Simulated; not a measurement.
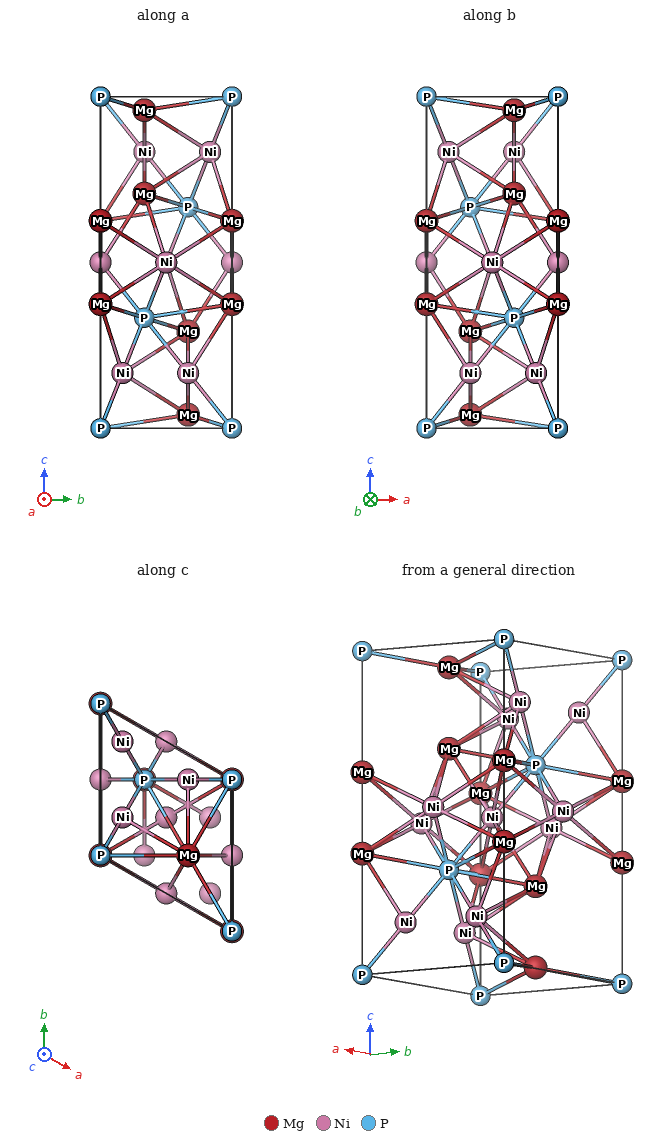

An orthographic ball-and-stick view of the structure, along the a axis, along the b axis, along the c axis and from a general direction. The conventional unit cell is drawn as a box.

Bonds shown: Mg–Ni up to 3.04 Å, Mg–P up to 3.22 Å, Ni–P up to 2.88 Å (cut-off distances).

**What is the chemical formula?**

Mg$_{2}$Ni$_{3}$P. The cell holds 6 Mg, 9 Ni, 3 P, counting shared atoms by their share.

**What lattice type does the structure have?**

Rhombohedral (trigonal R) lattice; the crystal system is trigonal.

**Give the space group.**

R-3m (No. 166), with Mg on 6c, Ni on 9d and P on 3a.

**Describe the connectivity.**

The bonds build a three-dimensional framework.

Provenance: a structure listed in the Materials Project. Relaxation method: unnamed code, DFT PBE+D3(BJ), scalar-relativistic, plane waves, PAW.

Cost: the PBE+D3(BJ) cell relaxation behind this (6 atoms in its input) needed 2.4 min of wall time on one thread of Arm Neoverse V1. The host was shared, and the program was a development build.
